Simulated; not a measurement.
Single-point calculation, with input and output: Ti20Si (part 2 of 2)

The same run, continued: Ti20Si (slab, 21 atoms in the cell); DFT PBE+D3(BJ), scalar-relativistic, plane waves, PAW, PAW set soft_1, no spin polarisation; cutoff 420 eV, 6×6×1 k-mesh, Gaussian smearing of 0.1 eV. The structure derives from an entry of the Crystallography Open Database.

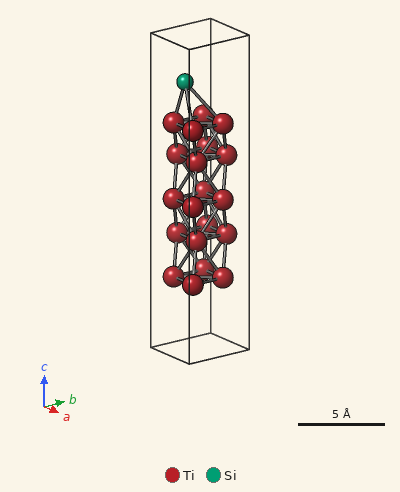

Figure 1. The input geometry (ball-and-stick view of the cell of the calculation, with the vacuum cut short, seen slightly off an axis). An atom can appear more than once, as a periodic image.

**Output, continued**
```
  k-point 1: bands = ["-53.0628", "-53.0536", "-52.9857", "-52.9702", "-52.9638", "-52.9635", "-52.9618", "-52.8858", "-52.8257", "-52.7871", "-52.7849", "-52.7759", "-52.7748", "-52.7573", "-52.7525", "-52.7516", "-52.7415", "-52.7326", "-52.7310", "-52.7063", "-29.6095", "-29.5873", "-29.5506", "-29.5497", "-29.5396", "-29.5354", "-29.5280", "-29.5189", "-29.5108", "-29.4974", "-29.4663", "-29.4625", "-29.4573", "-29.4374", "-29.3541", "-29.3471", "-29.3330", "-29.2960", "-29.2801", "-29.2692", "-29.2533", "-29.1908", "-29.1868", "-29.1536", "-29.1519", "-29.1433", "-29.1290", "-29.1162", "-29.1145", "-29.0997", "-29.0620", "-29.0545", "-29.0451", "-29.0229", "-29.0084", "-29.0028", "-28.9995", "-28.9849", "-28.9677", "-28.9624", "-28.9585", "-28.9548", "-28.9474", "-28.9433", "-28.9220", "-28.9192", "-28.9057", "-28.8982", "-28.8904", "-28.8769", "-28.8611", "-28.8589", "-28.8530", "-28.8384", "-28.8328", "-28.8256", "-28.8016", "-28.7906", "-28.7809", "-28.7559", "-2.6320", "-1.9598", "-1.2119", "-0.2087", "0.6647", "0.9562", "1.0775", "1.0934", "1.1936", "1.1969", "1.2714", "1.2802", "1.3658", "1.5401", "1.5526", "1.5726", "1.6143", "1.6240", "1.7928", "1.8014", "1.8118", "2.2527", "2.2807", "2.2989", "2.5664", "2.6257", "2.6454", "2.7815", "2.8208", "2.8417", "2.9792", "2.9863", "3.0096", "3.3560", "3.4846", "3.5371", "3.6461", "3.8094", "3.9361", "3.9760", "3.9894", "3.9990", "4.1112", "4.2446", "4.2749", "4.3142", "4.3398", "4.4033", "4.4676", "4.5090", "4.5179", "4.5394", "4.5715", "4.5971", "4.6107", "4.6834", "4.6939", "4.7016", "4.7046", "4.7310", "4.7759", "4.8130", "4.8241", "4.8387", "4.8926", "4.9379", "4.9658"]
  k-point 2: bands = ["-53.0523", "-53.0361", "-52.9879", "-52.9868", "-52.9696", "-52.9639", "-52.9635", "-52.8664", "-52.8128", "-52.8083", "-52.7796", "-52.7758", "-52.7750", "-52.7694", "-52.7527", "-52.7516", "-52.7476", "-52.7329", "-52.7311", "-52.7063", "-29.5804", "-29.5411", "-29.5148", "-29.5017", "-29.5002", "-29.4954", "-29.4855", "-29.4626", "-29.4603", "-29.4394", "-29.4318", "-29.4255", "-29.4111", "-29.3841", "-29.3257", "-29.3220", "-29.2997", "-29.2900", "-29.2699", "-29.2555", "-29.2418", "-29.2127", "-29.2004", "-29.1980", "-29.1885", "-29.1567", "-29.1504", "-29.1347", "-29.1219", "-29.0918", "-29.0875", "-29.0741", "-29.0630", "-29.0569", "-29.0462", "-29.0428", "-29.0282", "-29.0244", "-28.9901", "-28.9818", "-28.9712", "-28.9557", "-28.9430", "-28.9420", "-28.9314", "-28.9296", "-28.9269", "-28.9087", "-28.9058", "-28.9045", "-28.8916", "-28.8889", "-28.8715", "-28.8673", "-28.8591", "-28.8436", "-28.8191", "-28.8132", "-28.8074", "-28.7717", "-2.5196", "-1.4188", "-0.7131", "0.2490", "0.3110", "0.6997", "1.1093", "1.2502", "1.4071", "1.4129", "1.5112", "1.5216", "1.5321", "1.7309", "1.7436", "1.7610", "1.8893", "1.8955", "2.0172", "2.1784", "2.1878", "2.4549", "2.4997", "2.5255", "2.6003", "2.6483", "2.7034", "2.8419", "2.8728", "2.9077", "3.0731", "3.1201", "3.1310", "3.1532", "3.2539", "3.3640", "3.4363", "3.4921", "3.6444", "3.6833", "3.7244", "3.7804", "3.8226", "3.8734", "3.9896", "4.0173", "4.0398", "4.0779", "4.1544", "4.2424", "4.2698", "4.3078", "4.3302", "4.3544", "4.4026", "4.5125", "4.5336", "4.5411", "4.5535", "4.5818", "4.6185", "4.6670", "4.6971", "4.7399", "4.8245", "4.8964", "4.9194"]
  k-point 12: bands = ["-53.0376", "-53.0125", "-53.0117", "-53.0108", "-52.9641", "-52.9633", "-52.9585", "-52.8410", "-52.8367", "-52.7984", "-52.7873", "-52.7761", "-52.7752", "-52.7688", "-52.7532", "-52.7522", "-52.7511", "-52.7332", "-52.7325", "-52.7060", "-29.5563", "-29.5254", "-29.4779", "-29.4775", "-29.4664", "-29.4659", "-29.4655", "-29.4651", "-29.4261", "-29.4115", "-29.4008", "-29.3838", "-29.3498", "-29.3319", "-29.3260", "-29.3250", "-29.3040", "-29.2885", "-29.2870", "-29.2559", "-29.2442", "-29.2360", "-29.2291", "-29.2091", "-29.2043", "-29.1588", "-29.1492", "-29.1439", "-29.1308", "-29.1045", "-29.0752", "-29.0734", "-29.0678", "-29.0580", "-29.0579", "-29.0499", "-29.0490", "-29.0468", "-29.0074", "-28.9956", "-28.9952", "-28.9906", "-28.9756", "-28.9643", "-28.9574", "-28.9476", "-28.9177", "-28.9144", "-28.9096", "-28.9049", "-28.9000", "-28.9000", "-28.8896", "-28.8800", "-28.8500", "-28.8407", "-28.8361", "-28.8208", "-28.7958", "-28.7928", "-2.4658", "-0.6063", "-0.5899", "-0.0204", "0.0294", "0.8001", "0.8873", "1.5572", "1.5634", "1.5826", "1.6758", "1.6939", "1.6955", "1.8608", "1.8648", "1.9782", "1.9967", "2.0156", "2.0163", "2.4841", "2.4915", "2.6167", "2.6276", "2.6918", "2.7181", "2.7314", "2.7425", "2.8020", "2.8544", "2.9705", "2.9972", "3.0676", "3.0838", "3.1189", "3.2321", "3.2759", "3.3579", "3.3692", "3.3890", "3.4356", "3.4456", "3.5189", "3.5697", "3.7029", "3.7133", "3.7674", "3.8131", "3.9732", "3.9746", "4.0729", "4.0776", "4.1066", "4.1871", "4.1946", "4.2377", "4.3714", "4.4388", "4.4402", "4.4866", "4.5242", "4.5693", "4.6127", "4.6647", "4.8466", "4.8526", "4.9121", "4.9734"]
```

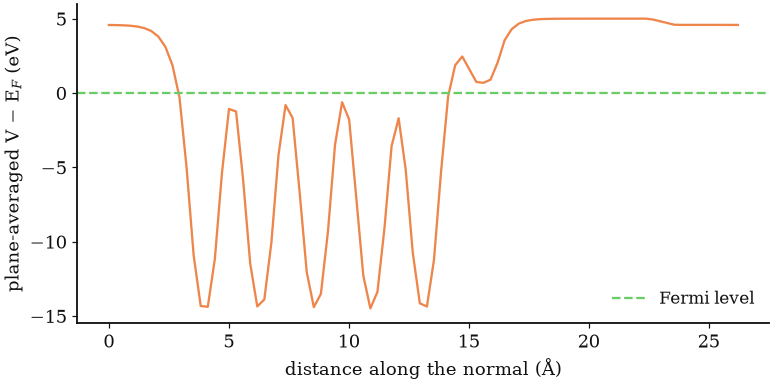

Figure 2. Plane average of the electrostatic potential energy of an electron across the cell, from the Fermi level. The vacuum level lies 5.00 eV above the Fermi level on the upper side and 4.58 eV on the lower.

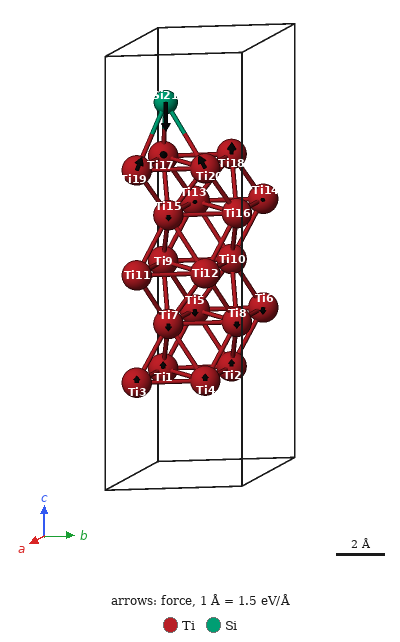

Figure 3. Forces on the atoms as black arrows (ball-and-stick view of the cell of the calculation, with the vacuum cut short, seen slightly off an axis; atoms are numbered from 1 in the order of the input); the smallest are left out. The largest act on Si21 (1.91 eV/Å); Ti19, Ti20 (0.95 eV/Å); Ti18 (0.82 eV/Å). The geometry is not a stationary point of this energy.

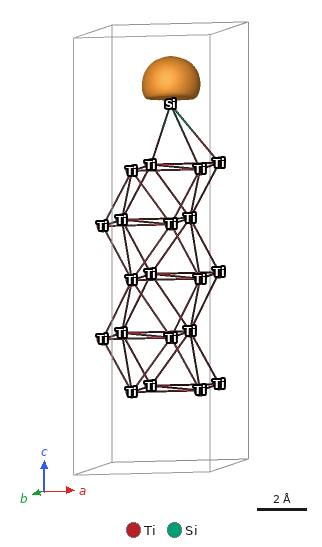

Figure 4. Isosurface of the electron localisation function at 0.85 (orange), seen at an oblique angle. Only the valence region is drawn (cores and ρ < 0.01 e/Å³ removed). Sticks mark near contacts. Values along some short contacts: Ti–Si (2.64 Å): the ELF is about 0.40 at the midpoint. Ti–Ti (2.73 Å): the ELF is about 0.20 at the midpoint (no shared electron pair). The fields are those of the smooth PAW valence density.

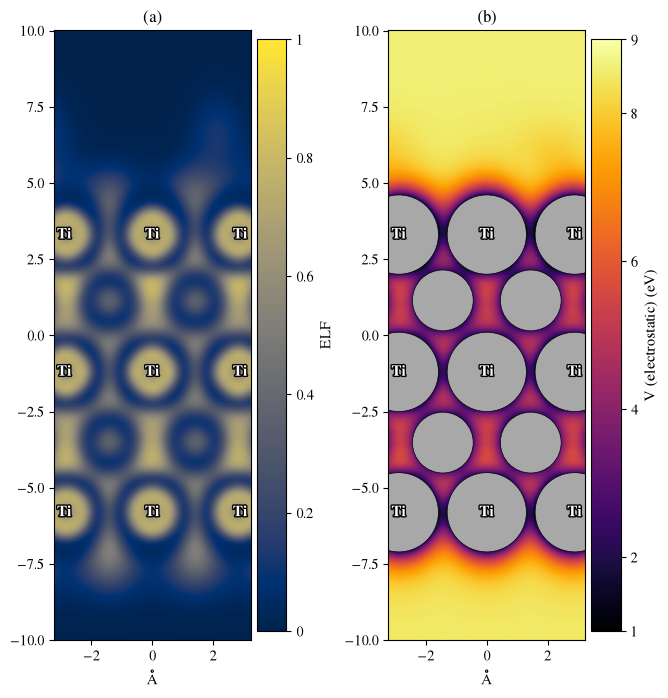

Figure 5. (a) ELF; (b) electrostatic potential energy of an electron on the (010) plane of the calculation cell, a cut from vacuum to vacuum. Grey discs, where drawn, cover atomic cores. Atoms in the plane: Ti. Ti–Ti (2.89 Å): the ELF is about 0.25 at the midpoint (no shared electron pair). The strong features right at Ti lie inside the PAW spheres (semicore, d or f shells) and say nothing about bonding.

This output came from the following input.

**Input**
```yaml
crystal:
  lattice:
    - [5.7723543929, 0.0, 0.0]
    - [-2.8861771965, 4.9990055439, 0.0]
    - [0.0, 0.0, 26.5136808743]
  atoms:
    - { symbol: Ti, position: [0.3333333333, 0.1666666667, 0.1508655105] }
    - { symbol: Ti, position: [0.3333333333, 0.6666666667, 0.1508655105] }
    - { symbol: Ti, position: [0.8333333333, 0.1666666667, 0.1508655105] }
    - { symbol: Ti, position: [0.8333333333, 0.6666666667, 0.1508655105] }
    - { symbol: Ti, position: [0.1666666667, 0.3333333333, 0.2371222875] }
    - { symbol: Ti, position: [0.1666666667, 0.8333333333, 0.2371222875] }
    - { symbol: Ti, position: [0.6666666667, 0.3333333333, 0.2371222875] }
    - { symbol: Ti, position: [0.6666666667, 0.8333333333, 0.2371222875] }
    - { symbol: Ti, position: [0.3333333333, 0.1666666667, 0.3246428107] }
    - { symbol: Ti, position: [0.3333333333, 0.6666666667, 0.3246428107] }
    - { symbol: Ti, position: [0.8333333333, 0.1666666667, 0.3246428107] }
    - { symbol: Ti, position: [0.8333333333, 0.6666666667, 0.3246428107] }
    - { symbol: Ti, position: [0.1666666667, 0.3333333333, 0.4130984707] }
    - { symbol: Ti, position: [0.1666666667, 0.8333333333, 0.4130984707] }
    - { symbol: Ti, position: [0.6666666667, 0.3333333333, 0.4130984707] }
    - { symbol: Ti, position: [0.6666666667, 0.8333333333, 0.4130984707] }
    - { symbol: Ti, position: [0.3333333333, 0.1666666667, 0.4946005399] }
    - { symbol: Ti, position: [0.3333333333, 0.6666666667, 0.4946005399] }
    - { symbol: Ti, position: [0.8333333333, 0.1666666667, 0.4946005399] }
    - { symbol: Ti, position: [0.8333333333, 0.6666666667, 0.4946005399] }
    - { symbol: Si, position: [0.5, 0.25, 0.5888914839] }
basis:
  ecutwfc: 420
kpoints:
  mp_grid: { grid: [6, 6, 1] }
hamiltonian:
  xc: pbe
  pseudopotentials: { kind: paw, paw: { folder: soft_1 } }
  dispersion: d3bj
scf:
  occupations: { method: gaussian, width: 0.1 }
output:
  forces: true
  eigenvalues: true
  write_density: true
  write_potential: true
  elf: true
  volumetric_format: npy
efield:
  axis: 3
  dipole_correction: true
  ramp_width: 0.04
```

Command:
```bash
dft run input.yaml --threads 4 --pin off --max-ram 12288MiB --backend cpu --events-out ev --progress --plain --runs-dir out
```

**Summary**

| quantity | value |
| --- | --- |
| outcome | converged |
| electrons treated | 244 |
| free energy | −50631.4951 eV |
| work function, top face | 5.00 eV |
| work function, bottom face | 4.58 eV |
| Fermi energy | 3.771 eV |
| gap on the k-point mesh | none (metallic) |
| work function (upper face) | 5.00 eV |
| largest force (length of the vector) | 1.913 eV/Å |
| hardware | 4 threads of Arm Neoverse V2, 24 GiB of memory available, shared host |
| wall time | 88 s (CPU time 5.7 min) |
| peak memory | 2.7 GiB |

**Notes**

Warnings of the run: the exchange-correlation potential is rough where the density is thin.
